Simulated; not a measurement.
# Geometry relaxation, with input and output: LuAl$_{2}$Ge$_{2}$ (part 2 of 2)

LuAl$_{2}$Ge$_{2}$ (5 atoms in the cell); DFT HSE06, scalar-relativistic, plane waves, PAW, no spin polarisation; cutoff 420 eV, 6×6×4 k-mesh, Gaussian smearing of 0.05 eV. The structure derives from an entry of the Crystallography Open Database. It belongs to a series of runs on one base structure; here: volume × 1.020.

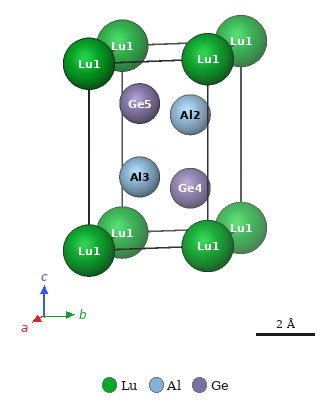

The geometry at step 2 of the log (spheres-only view of the cell of the calculation, seen slightly off an axis; atoms are numbered from 1 in the order of the input).

**The program's output, continued**
```
SCF iter   1: F=—  HF=-24401.584193 eV  |F-HF|=—  |Δ(HF+E_count)|=         —  Δρ=1.03e-4  dr2=1.23e-5  ethr=3.44e-7  ⟨swp⟩=5.3  Hψ=4412  notcnv=0
preconditioner: auto → none  [insulator: Δε(μ)=0.072 eV  Ē_g=9.616 eV  σ=0.050 eV  W_gap=0.69  n_scr=22 (ndim 8)  ℏωp=20.4 eV  f_vac=0.006  D(μ)=2.25/eV (n_scr^D=22)]
SCF iter   2: F=—  HF=-24401.584190 eV  |F-HF|=—  |Δ(HF+E_count)|=   3.47e-6  Δρ=4.60e-5  dr2=4.87e-6  ethr=1.89e-8  ⟨swp⟩=4.2  Hψ=1933  notcnv=0
SCF iter   3: F=—  HF=-24401.584190 eV  |F-HF|=—  |Δ(HF+E_count)|=   4.35e-7  Δρ=2.58e-5  dr2=3.10e-5  ethr=6.36e-9  ⟨swp⟩=4.2  Hψ=1806  notcnv=0
SCF iter   4: F=—  HF=-24401.584629 eV  |F-HF|=—  |Δ(HF+E_count)|=   4.40e-4  Δρ=7.73e-5  dr2=1.84e-5  ethr=3.78e-9  ⟨swp⟩=5.0  Hψ=3197  notcnv=0
SCF iter   5: F=—  HF=-24401.584624 eV  |F-HF|=—  |Δ(HF+E_count)|=   5.15e-6  Δρ=2.56e-5  dr2=4.19e-7  ethr=3.78e-9  ⟨swp⟩=4.8  Hψ=2215  notcnv=0
SCF iter   6: F=—  HF=-24401.584626 eV  |F-HF|=—  |Δ(HF+E_count)|=   1.89e-6  Δρ=1.19e-5  dr2=3.66e-7  ethr=4.52e-10  ⟨swp⟩=4.2  Hψ=2635  notcnv=0
iter 7 solved again at ethr=2.25e-12 eV; its pass at ethr=4.52e-10 eV (dr2=1.32e-9 eV) is discarded
SCF iter   7: F=-24401.584626 eV  HF=-24401.584626 eV  |F-HF|=3.00e-9  |Δ(HF+E_count)|=   1.08e-7  Δρ=1.28e-6  dr2=4.75e-9  ethr=2.25e-12  ⟨swp⟩=5.0  Hψ=4623  notcnv=0
eigensolver tolerance schedule: the retry pair's looser diagonalisation over-reported the residual by 0.33 of it (diagonalisation noise at 0.33 of the residual, at the tolerance the schedule requests for it); recorded, not acted on — ethr = c·dr2/N_el stays at c = 1.0e-1
SCF 8 stopped early in 7 iterations: F = -24401.584626 eV  dr2 = 4.75e-9
  Residual-converged pass: ⟨swp⟩=1.9  Hψ=915  notcnv=0  max |occ|·‖R‖ = 6.6e-6 eV (tolerance 6.7e-6 eV)  dr2=4.75e-9  dr2_onsite=9.37e-10  max |Δocc| = 1.9e-13
hybrid outer 1: dexx = +4.559e-4 eV, tail = 7.45e-6 eV
Exchange kernel: α = 0.2500, screened, ω = 0.2079 Å⁻¹, Wigner–Seitz truncation, v(0) = 1046.8625 eV·Å³, q-mesh 6×6×4, nearest image of the exchange supercell L = 25.55 Å, pair-density grid 20×20×30, without the augmentation charges, whose exchange is taken in its separable form by FFT convolution over the k-point mesh (sized by the pseudopotential files, 25×25×45 at the most), smooth part of the exact exchange by density-matrix convolution
Frozen-core exchange: fock
SCF iter   1: F=—  HF=-24401.584627 eV  |F-HF|=—  |Δ(HF+E_count)|=         —  Δρ=1.45e-5  dr2=1.93e-7  ethr=6.31e-8  ⟨swp⟩=3.5  Hψ=1917  notcnv=0
preconditioner: auto → none  [insulator: Δε(μ)=0.072 eV  Ē_g=9.615 eV  σ=0.050 eV  W_gap=0.69  n_scr=22 (ndim 8)  ℏωp=20.4 eV  f_vac=0.006  D(μ)=2.26/eV (n_scr^D=22)]
SCF iter   2: F=—  HF=-24401.584627 eV  |F-HF|=—  |Δ(HF+E_count)|=   5.40e-9  Δρ=6.99e-6  dr2=3.16e-8  ethr=2.49e-10  ⟨swp⟩=4.1  Hψ=2565  notcnv=0
SCF iter   3: F=—  HF=-24401.584627 eV  |F-HF|=—  |Δ(HF+E_count)|=   9.35e-8  Δρ=2.80e-6  dr2=5.45e-9  ethr=3.26e-11  ⟨swp⟩=4.2  Hψ=2557  notcnv=0
SCF iter   4: F=—  HF=-24401.584627 eV  |F-HF|=—  |Δ(HF+E_count)|=   4.24e-9  Δρ=1.91e-6  dr2=4.04e-9  ethr=7.76e-12  ⟨swp⟩=4.0  Hψ=2556  notcnv=0
SCF iter   5: F=—  HF=-24401.584627 eV  |F-HF|=—  |Δ(HF+E_count)|=   2.90e-9  Δρ=6.30e-7  dr2=4.15e-10  ethr=5.37e-12  ⟨swp⟩=4.0  Hψ=2057  notcnv=0
SCF iter   6: F=-24401.584627 eV  HF=-24401.584627 eV  |F-HF|=8.37e-11  |Δ(HF+E_count)|=   1.11e-9  Δρ=2.17e-7  dr2=9.28e-11  ethr=1.11e-12 (applied; sched 1.00e-12)  ⟨swp⟩=4.0  Hψ=2348  notcnv=0
SCF 9 converged in 6 iterations: F = -24401.584627 eV  dr2 = 9.28e-11
  Residual-converged pass: ⟨swp⟩=4.1  Hψ=2077  notcnv=0  max |occ|·‖R‖ = 2.9e-7 eV (tolerance 3.0e-7 eV)  dr2=9.14e-11  dr2_onsite=1.43e-11  max |Δocc| = 6.0e-13
hybrid outer 2: dexx = +9.484e-8 eV, tail = 2.23e-8 eV, Δε = 6.09e-4 eV (about 5.38e-5 eV left of the loop's levels), ΔF = 2.40e-3 eV/Å (tail 9.94e-4)
Exchange kernel: α = 0.2500, screened, ω = 0.2079 Å⁻¹, Wigner–Seitz truncation, v(0) = 1046.8625 eV·Å³, q-mesh 6×6×4, nearest image of the exchange supercell L = 25.55 Å, pair-density grid 20×20×30, without the augmentation charges, whose exchange is taken in its separable form by FFT convolution over the k-point mesh (sized by the pseudopotential files, 25×25×45 at the most), smooth part of the exact exchange by density-matrix convolution
Frozen-core exchange: fock
SCF iter   1: F=—  HF=-24401.584627 eV  |F-HF|=—  |Δ(HF+E_count)|=         —  Δρ=3.50e-7  dr2=5.68e-10  ethr=1.89e-10  ⟨swp⟩=8.1  Hψ=2199  notcnv=0
SCF iter   2: F=-24401.584627 eV  HF=-24401.584627 eV  |F-HF|=1.09e-11  |Δ(HF+E_count)|=  5.09e-11  Δρ=1.38e-7  dr2=2.15e-11  ethr=1.00e-12  ⟨swp⟩=3.3  Hψ=1924  notcnv=0
SCF 10 converged in 2 iterations: F = -24401.584627 eV  dr2 = 2.15e-11
  Residual-converged pass: ⟨swp⟩=4.0  Hψ=2580  notcnv=0  max |occ|·‖R‖ = 3.0e-7 eV (tolerance 3.0e-7 eV)  dr2=2.04e-11  dr2_onsite=4.54e-12  max |Δocc| = 1.1e-12
hybrid outer 3: dexx = +8.640e-11 eV, tail = 6.15e-11 eV, Δε = 2.93e-5 eV (about 4.05e-6 eV left of the loop's levels), ΔF = 7.22e-4 eV/Å (tail 3.93e-4)
relax step   3: F+E_penalty+E_count = -24401.58462712 eV  Δ(F+E_penalty+E_count) = -3.140e-5 eV  max|allowed force component| = 1.208e-3 eV/Å  Δτ_max = 0.0015 Å  P = -1.577 GPa  Ω = 103.172 Å³  energy of the carried Pulay correction = +3.316e-16 eV  fix = [volume]  reactions: volume -1.577 GPa  (15 SCF iters, accepted)
Exchange kernel: α = 0.2500, screened, ω = 0.2079 Å⁻¹, Wigner–Seitz truncation, v(0) = 1046.8625 eV·Å³, q-mesh 6×6×4, nearest image of the exchange supercell L = 25.55 Å, pair-density grid 20×20×30, without the augmentation charges, whose exchange is taken in its separable form by FFT convolution over the k-point mesh (sized by the pseudopotential files, 25×25×45 at the most), smooth part of the exact exchange by density-matrix convolution
Frozen-core exchange: fock
iter 1 solved again at ethr=3.90e-11 eV; its pass at ethr=1.00e-1 eV (dr2=2.30e-8 eV) is discarded
SCF iter   1: F=—  HF=-24401.584635 eV  |F-HF|=—  |Δ(HF+E_count)|=         —  Δρ=3.30e-5  dr2=2.54e-8  ethr=3.90e-11  ⟨swp⟩=17.0  Hψ=5012  notcnv=25  reapply=6
preconditioner: auto → none  [insulator: Δε(μ)=0.072 eV  Ē_g=9.887 eV  σ=0.050 eV  W_gap=0.69  n_scr=22 (ndim 8)  ℏωp=20.4 eV  f_vac=0.006  D(μ)=2.26/eV (n_scr^D=22)]
SCF iter   2: F=—  HF=-24401.584635 eV  |F-HF|=—  |Δ(HF+E_count)|=   7.05e-7  Δρ=1.65e-5  dr2=8.08e-9  ethr=3.90e-11  ⟨swp⟩=2.3  Hψ=1607  notcnv=0  defer=14
iter 3 solved again at ethr=1.00e-12 eV; its pass at ethr=9.79e-12 eV (dr2=2.45e-11 eV) is discarded
SCF iter   3: F=-24401.584636 eV  HF=-24401.584636 eV  |F-HF|=3.83e-9  |Δ(HF+E_count)|=   2.34e-7  Δρ=8.10e-8  dr2=7.56e-11  ethr=1.00e-12  ⟨swp⟩=3.0  Hψ=3208  notcnv=0
eigensolver tolerance schedule calibrated: the retry pair's looser diagonalisation under-reported the residual by θ = 0.12 (0.12/decade); ethr = c·dr2/N_el runs at the constant in force after the calibration composes with the one it found (an armed cap, an earlier calibration), c = 6.8e-2
SCF 11 converged in 3 iterations: F = -24401.584636 eV  dr2 = 7.56e-11
  Residual-converged pass: ⟨swp⟩=3.7  Hψ=2205  notcnv=0  max |occ|·‖R‖ = 2.9e-7 eV (tolerance 3.0e-7 eV)  dr2=8.04e-11  dr2_onsite=1.46e-11  max |Δocc| = 5.3e-13
hybrid outer 1: dexx = +9.636e-9 eV, tail = 9.25e-9 eV
Exchange kernel: α = 0.2500, screened, ω = 0.2079 Å⁻¹, Wigner–Seitz truncation, v(0) = 1046.8625 eV·Å³, q-mesh 6×6×4, nearest image of the exchange supercell L = 25.55 Å, pair-density grid 20×20×30, without the augmentation charges, whose exchange is taken in its separable form by FFT convolution over the k-point mesh (sized by the pseudopotential files, 25×25×45 at the most), smooth part of the exact exchange by density-matrix convolution
Frozen-core exchange: fock
SCF iter   1: F=—  HF=-24401.584636 eV  |F-HF|=—  |Δ(HF+E_count)|=         —  Δρ=1.06e-7  dr2=4.06e-11  ethr=3.39e-12  ⟨swp⟩=15.0  Hψ=2719  notcnv=0
preconditioner: auto → none  [insulator: Δε(μ)=0.072 eV  Ē_g=9.622 eV  σ=0.050 eV  W_gap=0.69  n_scr=22 (ndim 8)  ℏωp=20.4 eV  f_vac=0.006  D(μ)=2.26/eV (n_scr^D=22)]
SCF iter   2: F=-24401.584636 eV  HF=-24401.584636 eV  |F-HF|=2.18e-11  |Δ(HF+E_count)|=  1.46e-11  Δρ=7.53e-8  dr2=4.12e-11  ethr=1.00e-12  ⟨swp⟩=2.9  Hψ=1631  notcnv=0
SCF 12 converged in 2 iterations: F = -24401.584636 eV  dr2 = 4.12e-11
  Residual-converged pass: ⟨swp⟩=3.8  Hψ=2389  notcnv=0  max |occ|·‖R‖ = 2.9e-7 eV (tolerance 3.0e-7 eV)  dr2=4.77e-11  dr2_onsite=4.46e-13  max |Δocc| = 4.0e-13
hybrid outer 2: dexx = +1.376e-11 eV, tail = 8.70e-11 eV, Δε = 1.46e-5 eV (about 1.22e-5 eV left of the loop's levels), ΔF = 6.75e-6 eV/Å (tail 9.91e-5)
relax step   4: F+E_penalty+E_count = -24401.58463553 eV  Δ(F+E_penalty+E_count) = -8.415e-6 eV  max|allowed force component| = 1.239e-3 eV/Å  Δτ_max = 0.0000 Å  P = -1.577 GPa  Ω = 103.172 Å³  fix = [volume]  reactions: volume -1.577 GPa  stress off target by 1.37e-2 GPa on what of the cell is left free  SCF on the basis re-selected at this cell (its energy is not comparable with the rows above)  (5 SCF iters)
```

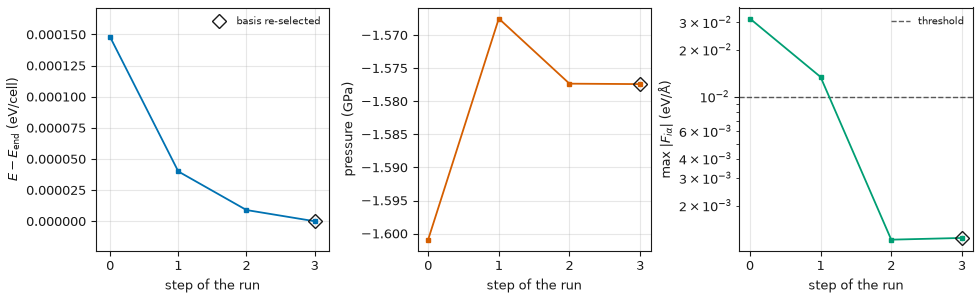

Progress of the relaxation, step by step (the first geometry is step 0 here and step 1 in the log). After 2 geometry steps the energy has fallen by 0.1 meV per cell of the calculation. Largest force component: 0.032 eV/Å at the start, 0.0012 eV/Å at the end. Pressure: −1.60 GPa at the start and −1.58 GPa at the end. The largest moves relative to the cell, 0.004 Å, are those of Ge4 and Ge5. By element the largest moves are Ge 0.004 Å, Al 0.001 Å. Lu stays in place. The space group stays P-3m1 (No. 164). A last SCF at the same geometry on a re-selected plane-wave basis shifts the energy by next to nothing (0.0 meV per cell of the calculation). (Atoms are counted from 1 in the order of the input.)

```
basis re-selected at this cell: Δ(F+E_penalty+E_count) = -8.415e-6 eV, ΔP = -0.000 GPa vs the last step (what re-selecting the basis moved, of the pressure what is left beyond the Pulay correction that the steps carried, after the strain that the cell walked since its last selection, with what the two solves' SCF thresholds leave and, on support functions, any second-order correction that the steps lacked; it is no measure of the basis error at this ecutwfc). This SCF's stress stands 1.37e-2 GPa from its target on what of the cell is left free (relax.cell.stress_tol is 1.00e-1 GPa) and its largest allowed force component is 1.24e-3 eV/Å (relax.f_tol is 1.00e-2 eV/Å): within both
hybrid SCF converged: 2 outer / 5 inner (+0 warm-up), last move |dexx| = 1.38e-11 eV, tail = 8.70e-11 eV
Stability not checked: this state was not tested for a lower state beside it, because the functional holds exact exchange (a hybrid, or Hartree-Fock), whose exchange loop this test does not read (fock_operator; see scf.lower_state_search)
Free energy (F): -24401.584636 eV
Frozen-core exchange: fock
Harris-Foulkes:  -24401.584636 eV  (|F-HF|=2.18e-11)
Internal energy: -24401.581813 eV  (E = F + TS)
E sigma→0 (E₀):  -24401.583224 eV
Entropy (-TS):   -0.002823 eV (-0.565 meV/atom)
Fermi energy:    10.986451 eV
--- Per-component energies (eV) ---
  E_band       = -446.646745
  E_kinetic    = 681.557107
  E_local      = -13225.123729  (includes V_loc(G=0)·N_el)
  E_nonlocal   = 1423.186067
  E_hartree    = 5768.199308
  E_xc         = -360.809319
  E_vxc        = -356.106680  (∫ρ·V_xc dr)
  E_exx        = -222.048561  (= α·E_x^exact, valence–valence)
  E_paw        = -12206.365429  (= ΣΔE_a)
  E_vpaw       = -62.461967  (= ΣTr[D̂ρ^β])
  E_aug_tail   = 0.000686  (compensation charges beyond the density's cutoff)
  E_ewald      = -6261.038952
  E_core_change = 0.861008  (= ΣΔE_core)
  E_smearing   = -0.002823  (= −TS)
  E_closure    = 0.000000  (closes the sum)
  Σ components = -24401.584636   (vs F -24401.584636, Δ=0.00e0)
--- Forces (eV/Å), atoms counted from 1 ---
  atom   1  Lu    -0.00000000     0.00000000     0.00000000
  atom   2  Al     0.00000000    -0.00000000     0.00099532
  atom   3  Al    -0.00000000     0.00000000    -0.00099532
  atom   4  Ge    -0.00000000    -0.00000000    -0.00123946
  atom   5  Ge    -0.00000000     0.00000000     0.00123946
  max |Σ_I F_I| component: 4.63e-18 eV/Å
--- Stress (GPa, compression-positive) ---
       -1.584276       0.000000      -0.000000
        0.000000      -1.584276      -0.000000
        0.000000      -0.000000      -1.563669
  P = ⅓ Tr σ = -1.5774 GPa (-15.774 kbar)
--- Band table (eV; the first three rows and the last of 24) ---
  k-point 0: bands = ["-49.6178", "-18.9922", "-18.9666", "-18.9666", "-17.2325", "-17.2325", "-17.2210", "-17.2210", "-17.2140", "-17.2120", "-17.2057", "-17.2057", "-17.1992", "-17.1992", "-2.5600", "-0.0035", "1.8195", "1.8216", "1.8216", "1.8355", "1.8355", "1.8420", "1.8446", "3.5927", "7.6746", "7.6746", "9.6871", "10.0516", "10.0516", "11.2184", "11.7012", "11.7012", "11.7543", "12.7020", "12.7870", "12.7870"]
  k-point 1: bands = ["-49.6178", "-18.9923", "-18.9666", "-18.9666", "-17.2318", "-17.2318", "-17.2213", "-17.2213", "-17.2141", "-17.2119", "-17.2053", "-17.2053", "-17.2000", "-17.2000", "-2.3548", "-0.5775", "1.8143", "1.8213", "1.8213", "1.8281", "1.8356", "1.8356", "1.8420", "4.5940", "7.8824", "7.8824", "9.0175", "9.4131", "9.4131", "10.0917", "11.5218", "11.5218", "11.7621", "13.1968", "13.1968", "14.0604"]
  k-point 2: bands = ["-49.6178", "-18.9923", "-18.9666", "-18.9666", "-17.2310", "-17.2310", "-17.2216", "-17.2216", "-17.2142", "-17.2119", "-17.2047", "-17.2047", "-17.2011", "-17.2011", "-1.9866", "-1.2256", "1.8086", "1.8211", "1.8211", "1.8252", "1.8357", "1.8357", "1.8419", "6.3989", "6.9702", "8.3857", "8.3857", "8.6175", "8.6175", "10.1818", "11.3184", "11.3184", "11.5293", "14.1565", "14.1565", "14.3166"]
  k-point 23: bands = ["-49.6161", "-19.0109", "-19.0109", "-18.9842", "-17.2285", "-17.2283", "-17.2283", "-17.2201", "-17.2118", "-17.2118", "-17.2039", "-17.2030", "-17.2000", "-17.2000", "0.1089", "0.1089", "1.8221", "1.8265", "1.8265", "1.8347", "1.8359", "1.8432", "1.8432", "3.5102", "3.5102", "5.3152", "5.7167", "8.1563", "8.1563", "11.5839", "11.5839", "13.1176", "14.3116", "14.7650", "14.7650", "15.0431"]
--- Relaxed structure (3 steps of the walk, 3 accepted, 1 SCFs on fresh bases) ---
  F+E_penalty+E_count = -24401.58463553 eV   max|allowed force component| = 1.239e-3 eV/Å   (the final SCF, on the basis selected at the relaxed cell)
  cell:  # Å, volume = 103.1723 Å³
    - [4.25792880229301, 2.885891206331368e-11, 7.070352285285014e-20]
    - [-2.128964401171498, 3.687474510276766, -7.070352285285836e-20]
    - [1.090155975392278e-19, -6.294018458417056e-20, 6.571061629492781]
  atoms:
    - { symbol: Lu, position: [-2.783456710350114e-36, -2.1755564871781852e-36, 5.28304630275888e-20] }
    - { symbol: Al, position: [0.3333333333333334, 0.6666666666666666, 0.6463811940027531] }
    - { symbol: Al, position: [0.6666666666666666, 0.3333333333333333, 0.35361880599724704] }
    - { symbol: Ge, position: [0.3333333333333334, 0.6666666666666666, 0.25310175689031555] }
    - { symbol: Ge, position: [0.6666666666666666, 0.3333333333333333, 0.7468982431096844] }
```

**Trajectory as extended XYZ (Å, eV, eV/Å), 4 frames, from step=1 to step=4**
```
5
Lattice="4.2592 0.0000 0.0000 -2.1296 3.6886 0.0000 0.0000 0.0000 6.5671" Properties=species:S:1:pos:R:3:forces:R:3 step=1 energy=-24401.58449 pressure_GPa=-1.60
Lu    0.0000    0.0000    0.0000    0.0000   0.0000   0.0000
Al    0.0000    2.4591    4.2444    0.0000   0.0000  -0.0017
Al    2.1296    1.2295    2.3228    0.0000   0.0000   0.0017
Ge    0.0000    2.4591    1.6581    0.0000   0.0000   0.0317
Ge    2.1296    1.2295    4.9090    0.0000   0.0000  -0.0317
5
Lattice="4.2567 0.0000 0.0000 -2.1284 3.6864 0.0000 0.0000 0.0000 6.5747" Properties=species:S:1:pos:R:3:forces:R:3 step=2 energy=-24401.58460 pressure_GPa=-1.57
Lu    0.0000    0.0000    0.0000    0.0000   0.0000   0.0000
Al    0.0000    2.4576    4.2483    0.0000   0.0000   0.0096
Al    2.1284    1.2288    2.3265    0.0000   0.0000  -0.0096
Ge    0.0000    2.4576    1.6653    0.0000   0.0000  -0.0134
Ge    2.1284    1.2288    4.9095    0.0000   0.0000   0.0134
5
Lattice="4.2579 0.0000 0.0000 -2.1290 3.6875 0.0000 0.0000 0.0000 6.5711" Properties=species:S:1:pos:R:3:forces:R:3 step=3 energy=-24401.58463 pressure_GPa=-1.58
Lu    0.0000    0.0000    0.0000    0.0000   0.0000   0.0000
Al    0.0000    2.4583    4.2474    0.0000   0.0000   0.0010
Al    2.1290    1.2292    2.3237    0.0000   0.0000  -0.0010
Ge    0.0000    2.4583    1.6631    0.0000   0.0000  -0.0012
Ge    2.1290    1.2292    4.9079    0.0000   0.0000   0.0012
5
Lattice="4.2579 0.0000 0.0000 -2.1290 3.6875 0.0000 0.0000 0.0000 6.5711" Properties=species:S:1:pos:R:3:forces:R:3 step=4 energy=-24401.58464 pressure_GPa=-1.58
Lu    0.0000    0.0000    0.0000    0.0000   0.0000   0.0000
Al    0.0000    2.4583    4.2474    0.0000   0.0000   0.0010
Al    2.1290    1.2292    2.3237    0.0000   0.0000  -0.0010
Ge    0.0000    2.4583    1.6631    0.0000   0.0000  -0.0012
Ge    2.1290    1.2292    4.9079    0.0000   0.0000   0.0012
```

This output came from the following input.

**Input file**
```yaml
crystal:
  lattice:
    - [4.2592021029, 0.0, 0.0]
    - [-2.1296010515, 3.688577221, 0.0]
    - [0.0, 0.0, 6.5671333415]
  atoms:
    - { symbol: Lu, position: [0.0, 0.0, 0.0] }
    - { symbol: Al, position: [0.3333333333, 0.6666666667, 0.6463018992] }
    - { symbol: Al, position: [0.6666666667, 0.3333333333, 0.3536981008] }
    - { symbol: Ge, position: [0.3333333333, 0.6666666667, 0.2524849644] }
    - { symbol: Ge, position: [0.6666666667, 0.3333333333, 0.7475150356] }
basis:
  ecutwfc: 420
  ecutrho_ratio: 4
kpoints:
  mp_grid: { grid: [6, 6, 4] }
hamiltonian:
  xc: hse06
scf:
  occupations: { method: gaussian, width: 0.05 }
output:
  forces: true
  stress: true
  eigenvalues: true
relax:
  f_tol: 0.01
  max_steps: 40
  cell: { stress_tol: 0.1, fix: [volume] }
```

Launched with:
```bash
dft run input.yaml --threads 4 --pin off --max-ram 8192MiB --backend cpu --events-out ev --progress --plain --runs-dir out
```

**Summary**

```csv
quantity,value
outcome,converged
space group (tolerance 0.01 Å),P-3m1 (164)
electrons treated,59
free energy,−24401.5846 eV
Fermi energy,10.986 eV
gap on the k-point mesh,none (metallic)
pressure,−1.58 GPa
final volume,103.17 Å³
largest force (length of the vector) at the end,0.001 eV/Å
final cell,"a = 4.258 Å, b = 4.258 Å, c = 6.571 Å, α = 90.00°, β = 90.00°, γ = 120.00°"
hardware,"4 threads of Arm Neoverse V2, 24 GiB of memory available, shared host"
wall time,3.6 min (CPU time 12 min)
peak memory,3.6 GiB
```
